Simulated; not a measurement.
## Geometry relaxation of C$_{11}$H$_{2}$ (part 3 of 3)

The same run, continued: C$_{11}$H$_{2}$ (slab, 26 atoms in the cell); DFT RPBE, scalar-relativistic, plane waves, PAW, no spin polarisation; cutoff 420 eV, 5×10×1 k-mesh, Gaussian smearing of 0.05 eV. The structure derives from an entry of the Crystallography Open Database. The input holds or restrains some coordinates.

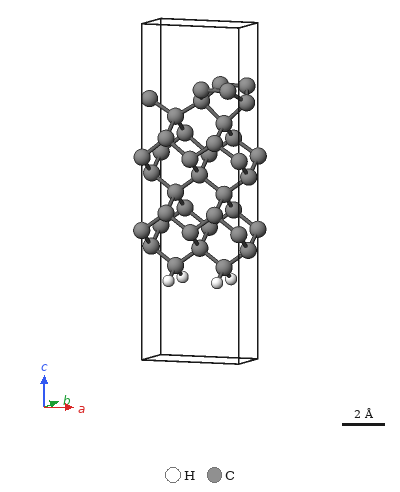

*The geometry at step 5 of the log (ball-and-stick view of the cell of the calculation, with the vacuum cut short, seen slightly off an axis).*

## Output, continued
```
  k-point 0: bands = ["-18.7185", "-18.1051", "-17.0608", "-15.5820", "-14.2848", "-14.2765", "-13.9095", "-13.6603", "-13.5183", "-13.0781", "-12.4942", "-11.5065", "-9.9574", "-9.8285", "-9.1379", "-8.0627", "-7.9234", "-6.6347", "-5.8526", "-5.4146", "-4.4779", "-3.7112", "-3.5764", "-3.4026", "-3.2449", "-3.1468", "-2.5849", "-2.0903", "-2.0690", "-1.4548", "-1.1817", "-1.1616", "-0.6539", "-0.5435", "-0.5029", "-0.4402", "-0.2499", "-0.1519", "0.1599", "0.3558", "1.1843", "1.3427", "1.6578", "2.5027", "2.7194", "3.1995", "4.4729", "5.1179", "6.0068", "6.6497", "6.6911", "7.1048", "7.2488", "7.5325", "7.6326", "7.7092", "7.8026", "8.0214", "8.3903", "8.8480", "8.8884", "8.9230", "9.4126", "10.0236", "10.0635", "10.4059", "10.4498", "10.5911", "10.6702", "10.7248", "10.7523", "10.8526"]
  k-point 1: bands = ["-18.5364", "-17.9240", "-16.8816", "-15.4064", "-14.1110", "-14.1038", "-13.7389", "-13.4932", "-13.3486", "-12.9042", "-12.3305", "-11.3447", "-9.8054", "-9.6786", "-9.0692", "-7.9622", "-7.8121", "-6.6717", "-5.8395", "-5.3307", "-4.7400", "-4.5109", "-3.9738", "-3.5873", "-3.4803", "-3.2098", "-2.6331", "-2.4995", "-2.4727", "-1.7187", "-1.6136", "-1.2571", "-1.2535", "-1.2413", "-1.1336", "-1.0575", "-0.7944", "-0.5972", "-0.3423", "0.2066", "0.5750", "1.1194", "1.6121", "1.8565", "2.3115", "2.5963", "4.7361", "5.0749", "6.2497", "7.1935", "7.3124", "7.6260", "7.7278", "7.7585", "7.9240", "8.1062", "8.4873", "8.5307", "8.7027", "8.8757", "9.0973", "9.3216", "9.6779", "10.1331", "10.2940", "10.4350", "10.6183", "10.6410", "10.7038", "10.9309", "11.1675", "11.2412"]
  k-point 2: bands = ["-17.9924", "-17.3832", "-16.3476", "-14.8860", "-13.5923", "-13.5883", "-13.2371", "-12.9948", "-12.8513", "-12.3856", "-11.8433", "-10.8864", "-9.4194", "-9.2534", "-9.0650", "-7.7826", "-7.5428", "-7.4046", "-6.2416", "-5.9834", "-5.7022", "-5.1799", "-4.9520", "-4.3226", "-3.9293", "-3.6670", "-3.2409", "-3.0574", "-2.9672", "-2.9253", "-2.7389", "-2.7387", "-2.2846", "-2.1714", "-2.1332", "-1.8278", "-1.5367", "-1.3069", "-0.9331", "-0.2753", "0.2057", "0.2456", "0.3081", "1.4114", "1.4380", "2.1127", "4.8562", "5.3672", "6.8948", "7.7717", "7.8496", "8.1972", "8.2922", "8.3668", "8.5526", "8.7414", "8.9342", "9.0978", "9.1679", "9.4041", "9.5835", "9.7800", "9.9656", "10.1477", "10.2017", "10.2683", "10.4921", "10.8149", "11.2236", "11.4455", "11.5801", "11.5912"]
  k-point 17: bands = ["-13.7336", "-13.7044", "-13.3451", "-13.2550", "-12.7191", "-12.6942", "-12.5466", "-12.3691", "-11.9315", "-11.9256", "-11.6553", "-10.3952", "-9.8656", "-9.6706", "-9.1438", "-8.7366", "-8.5559", "-7.9581", "-7.8610", "-7.2646", "-7.2051", "-6.8066", "-6.7514", "-6.3529", "-4.9001", "-4.7029", "-4.6754", "-4.4847", "-4.2187", "-4.0804", "-3.6868", "-3.4541", "-3.4063", "-3.2460", "-2.9868", "-2.9529", "-2.9455", "-2.6424", "-2.4903", "-2.4405", "-1.9814", "-1.7573", "-1.7065", "-1.3899", "-0.8291", "1.0702", "3.9448", "6.3445", "6.6556", "7.7076", "8.3785", "8.5353", "8.8144", "8.9932", "9.3911", "9.5989", "9.8033", "9.9586", "10.1884", "10.6484", "10.9210", "11.1961", "11.3042", "11.6564", "11.9527", "12.1630", "12.2286", "12.3048", "12.7809", "12.9489", "13.0368", "13.1149"]
--- Relaxed structure (7 steps of the walk, 7 accepted, 0 SCFs on fresh bases) ---
  F+E_penalty+E_count = -5598.67597213 eV   max|allowed force component| = 1.131e-2 eV/Å
  atoms:
    - { symbol: H, position: [0.25000000000000006, 0.1331838547, 0.3216068109] }
    - { symbol: H, position: [0.25000000000000006, 0.8668161453000001, 0.3216068109] }
    - { symbol: H, position: [0.7500000000000001, 0.8668161453000001, 0.3216068109] }
    - { symbol: H, position: [0.7500000000000001, 0.1331838547, 0.3216068109] }
    - { symbol: C, position: [0.25000000000000006, 0.5000000000000001, 0.34651189100000007] }
    - { symbol: C, position: [0.7500000000000001, 0.5000000000000001, 0.34651189100000007] }
    - { symbol: C, position: [0.5000000000000001, 0.5000000000000001, 0.3804567427000001] }
    - { symbol: C, position: [0.0, 0.5000000000000001, 0.3804567427000001] }
    - { symbol: C, position: [0.5000000000000001, 0.0, 0.4144015944] }
    - { symbol: C, position: [0.0, 0.0, 0.4144015944] }
    - { symbol: C, position: [0.7500000000000001, 0.0, 0.4483464461000001] }
    - { symbol: C, position: [0.25000000000000006, 0.0, 0.4483464461000001] }
    - { symbol: C, position: [0.7500000000000001, 0.5000000000000001, 0.4822912979000001] }
    - { symbol: C, position: [0.25000000000000006, 0.5000000000000001, 0.4822912979000001] }
    - { symbol: C, position: [0.0038657484287275916, 0.5000000000000001, 0.5162629864563445] }
    - { symbol: C, position: [0.49613425157127244, 0.5000000000000001, 0.5162629864563445] }
    - { symbol: C, position: [0.004006492855218906, 0.0, 0.5501761156103688] }
    - { symbol: C, position: [0.49599350714478113, 0.0, 0.5501761156103688] }
    - { symbol: C, position: [0.25000000000000006, 0.0, 0.587255942308897] }
    - { symbol: C, position: [0.7500000000000001, 0.0, 0.5813110730929386] }
    - { symbol: C, position: [0.25000000000000006, 0.5000000000000001, 0.6232765579750006] }
    - { symbol: C, position: [0.7500000000000001, 0.5000000000000001, 0.6132333864934515] }
    - { symbol: C, position: [0.5185670318758184, 0.5000000000000001, 0.6537323158367252] }
    - { symbol: C, position: [-0.01856703187581837, 0.5000000000000001, 0.6537323158367252] }
    - { symbol: C, position: [0.6136407599870116, 0.0, 0.6794502069296846] }
    - { symbol: C, position: [0.8863592400129886, 0.0, 0.6794502069296846] }
```

## Trajectory as extended XYZ (Å, eV, eV/Å), 4 of the 7 frames kept, from step=1 to step=7
```
26
Lattice="5.0751 0.0000 0.0000 0.0000 2.5375 0.0000 0.0000 0.0000 26.4298" Properties=species:S:1:pos:R:3:forces:R:3 step=1 energy=-5597.46807
H     1.2688    0.3380    8.5000    0.0000  11.6847   0.5392
H     1.2688    2.1996    8.5000    0.0000 -11.6847   0.5392
H     3.8063    2.1996    8.5000    0.0000 -11.6847   0.5390
H     3.8063    0.3380    8.5000    0.0000  11.6847   0.5390
C     1.2688    1.2688    9.1582    0.0000   0.0000   0.1701
C     3.8063    1.2688    9.1582    0.0000   0.0000   0.1679
C     2.5375    1.2688   10.0554    0.0037   0.0000  -1.3069
C     0.0000    1.2688   10.0554   -0.0037   0.0000  -1.3069
C     2.5375    0.0000   10.9525   -0.0038   0.0000   0.0804
C     0.0000    0.0000   10.9525    0.0038   0.0000   0.0804
C     3.8063    0.0000   11.8497    0.0000   0.0000  -0.0186
C     1.2688    0.0000   11.8497    0.0000   0.0000  -0.0266
C     3.8063    1.2688   12.7469    0.0000   0.0000   0.0471
C     1.2688    1.2688   12.7469    0.0000   0.0000  -0.0399
C     0.0000    1.2688   13.6440    0.1047   0.0000  -0.0047
C     2.5375    1.2688   13.6440   -0.1047   0.0000  -0.0047
C     0.0000    0.0000   14.5412   -0.0978   0.0000  -0.0516
C     2.5375    0.0000   14.5412    0.0978   0.0000  -0.0516
C     1.2688    0.0000   15.4383    0.0000   0.0000   0.1680
C     3.8063    0.0000   15.4383    0.0000   0.0000  -0.8461
C     1.2688    1.2688   16.3355    0.0000   0.0000   1.8283
C     3.8063    1.2688   16.3355    0.0000   0.0000  -4.4018
C     2.5375    1.2688   17.2326    2.6483   0.0000   1.2968
C     0.0000    1.2688   17.2326   -2.6483   0.0000   1.2968
C     3.0197    0.0000   17.9298    2.6096   0.0000   0.3830
C     4.5929    0.0000   17.9298   -2.6096   0.0000   0.3830
26
Lattice="5.0751 0.0000 0.0000 0.0000 2.5375 0.0000 0.0000 0.0000 26.4298" Properties=species:S:1:pos:R:3:forces:R:3 step=3 energy=-5598.54118
H     1.2688    0.3380    8.5000    0.0000  11.6846   0.5393
H     1.2688    2.1996    8.5000    0.0000 -11.6846   0.5393
H     3.8063    2.1996    8.5000    0.0000 -11.6854   0.5395
H     3.8063    0.3380    8.5000    0.0000  11.6854   0.5395
C     1.2688    1.2688    9.1582    0.0000   0.0000   0.1704
C     3.8063    1.2688    9.1582    0.0000   0.0000   0.1664
C     2.5375    1.2688   10.0554    0.0043   0.0000  -1.3032
C     0.0000    1.2688   10.0554   -0.0043   0.0000  -1.3032
C     2.5375    0.0000   10.9525   -0.0238   0.0000   0.0861
C     0.0000    0.0000   10.9525    0.0238   0.0000   0.0861
C     3.8063    0.0000   11.8497    0.0000   0.0000   0.2958
C     1.2688    0.0000   11.8497    0.0000   0.0000   0.1122
C     3.8063    1.2688   12.7469    0.0000   0.0000   0.9894
C     1.2688    1.2688   12.7469    0.0000   0.0000   0.4188
C     0.0323    1.2688   13.6789   -0.5955   0.0000  -0.9706
C     2.5053    1.2688   13.6789    0.5955   0.0000  -0.9706
C     0.0130    0.0000   14.5637    0.5658   0.0000   0.2344
C     2.5246    0.0000   14.5637   -0.5658   0.0000   0.2344
C     1.2688    0.0000   15.5649    0.0000   0.0000  -0.5528
C     3.8063    0.0000   15.3921    0.0000   0.0000  -0.0205
C     1.2688    1.2688   16.4978    0.0000   0.0000   0.7459
C     3.8063    1.2688   16.2284    0.0000   0.0000   1.1239
C     2.6066    1.2688   17.3382    1.0243   0.0000  -0.4540
C    -0.0691    1.2688   17.3382   -1.0243   0.0000  -0.4540
C     3.0948    0.0000   18.0206    1.1413   0.0000  -0.3979
C     4.5178    0.0000   18.0206   -1.1413   0.0000  -0.3979
26
Lattice="5.0751 0.0000 0.0000 0.0000 2.5375 0.0000 0.0000 0.0000 26.4298" Properties=species:S:1:pos:R:3:forces:R:3 step=5 energy=-5598.67457
H     1.2688    0.3380    8.5000    0.0000  11.6849   0.5397
H     1.2688    2.1996    8.5000    0.0000 -11.6849   0.5397
H     3.8063    2.1996    8.5000    0.0000 -11.6851   0.5390
H     3.8063    0.3380    8.5000    0.0000  11.6851   0.5390
C     1.2688    1.2688    9.1582    0.0000   0.0000   0.1735
C     3.8063    1.2688    9.1582    0.0000   0.0000   0.1646
C     2.5375    1.2688   10.0554    0.0116   0.0000  -1.3069
C     0.0000    1.2688   10.0554   -0.0116   0.0000  -1.3069
C     2.5375    0.0000   10.9525   -0.0258   0.0000   0.0805
C     0.0000    0.0000   10.9525    0.0258   0.0000   0.0805
C     3.8063    0.0000   11.8497    0.0000   0.0000   0.0512
C     1.2688    0.0000   11.8497    0.0000   0.0000  -0.0917
C     3.8063    1.2688   12.7469    0.0000   0.0000   0.3062
C     1.2688    1.2688   12.7469    0.0000   0.0000  -0.3291
C     0.0199    1.2688   13.6442   -0.0230   0.0000   0.0299
C     2.5177    1.2688   13.6442    0.0230   0.0000   0.0299
C     0.0205    0.0000   14.5416   -0.0138   0.0000  -0.0607
C     2.5171    0.0000   14.5416    0.0138   0.0000  -0.0607
C     1.2688    0.0000   15.5189    0.0000   0.0000   0.0095
C     3.8063    0.0000   15.3648    0.0000   0.0000  -0.0032
C     1.2688    1.2688   16.4684    0.0000   0.0000   0.0830
C     3.8063    1.2688   16.2092    0.0000   0.0000  -0.0602
C     2.6286    1.2688   17.2768    0.1160   0.0000  -0.0241
C    -0.0910    1.2688   17.2768   -0.1160   0.0000  -0.0241
C     3.1114    0.0000   17.9554    0.2059   0.0000   0.0476
C     4.5012    0.0000   17.9554   -0.2059   0.0000   0.0476
26
Lattice="5.0751 0.0000 0.0000 0.0000 2.5375 0.0000 0.0000 0.0000 26.4298" Properties=species:S:1:pos:R:3:forces:R:3 step=7 energy=-5598.67597
H     1.2688    0.3380    8.5000    0.0000  11.6849   0.5397
H     1.2688    2.1996    8.5000    0.0000 -11.6849   0.5397
H     3.8063    2.1996    8.5000    0.0000 -11.6851   0.5390
H     3.8063    0.3380    8.5000    0.0000  11.6851   0.5390
C     1.2688    1.2688    9.1582    0.0000   0.0000   0.1737
C     3.8063    1.2688    9.1582    0.0000   0.0000   0.1646
C     2.5375    1.2688   10.0554    0.0118   0.0000  -1.3068
C     0.0000    1.2688   10.0554   -0.0118   0.0000  -1.3068
C     2.5375    0.0000   10.9525   -0.0260   0.0000   0.0806
C     0.0000    0.0000   10.9525    0.0260   0.0000   0.0806
C     3.8063    0.0000   11.8497    0.0000   0.0000   0.0538
C     1.2688    0.0000   11.8497    0.0000   0.0000  -0.0873
C     3.8063    1.2688   12.7469    0.0000   0.0000   0.3102
C     1.2688    1.2688   12.7469    0.0000   0.0000  -0.3199
C     0.0196    1.2688   13.6447   -0.0005   0.0000  -0.0055
C     2.5179    1.2688   13.6447    0.0005   0.0000  -0.0055
C     0.0203    0.0000   14.5410    0.0008   0.0000  -0.0057
C     2.5172    0.0000   14.5410   -0.0008   0.0000  -0.0057
C     1.2688    0.0000   15.5211    0.0000   0.0000   0.0093
C     3.8063    0.0000   15.3639    0.0000   0.0000   0.0071
C     1.2688    1.2688   16.4731    0.0000   0.0000  -0.0031
C     3.8063    1.2688   16.2076    0.0000   0.0000   0.0084
C     2.6318    1.2688   17.2780    0.0071   0.0000  -0.0108
C    -0.0942    1.2688   17.2780   -0.0071   0.0000  -0.0108
C     3.1143    0.0000   17.9577   -0.0028   0.0000   0.0113
C     4.4983    0.0000   17.9577    0.0028   0.0000   0.0113
```

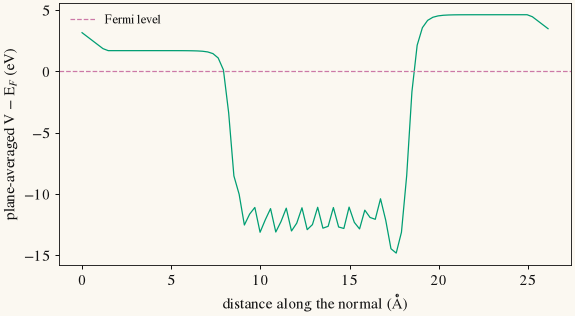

*Plane average of the electrostatic potential energy of an electron across the cell, from the Fermi level.*

The vacuum level lies 4.61 eV above the Fermi level on the upper side and 1.68 eV on the lower.

## Key numbers

| quantity | value |
| --- | --- |
| outcome | converged under the restraints of the input |
| electrons treated | 92 |
| free energy | −5598.6760 eV |
| vacuum level above the Fermi level, top face | 4.61 eV |
| vacuum level above the Fermi level, bottom face | 1.68 eV |
| Fermi energy | 3.569 eV |
| gap on the k-point mesh | 0.74 eV |
| final volume | 340.37 Å³ |
| vacuum level above the Fermi level (upper face) | 4.61 eV |
| largest force (length of the vector) at the end, held atoms and coordinates included | 11.698 eV/Å |
| wall time | 3.4 min (CPU time 6.7 min) |
| peak memory | 0.79 GiB |

Hardware used: 2 threads of Arm Neoverse V1. The host was shared with other jobs. The program was a development build.
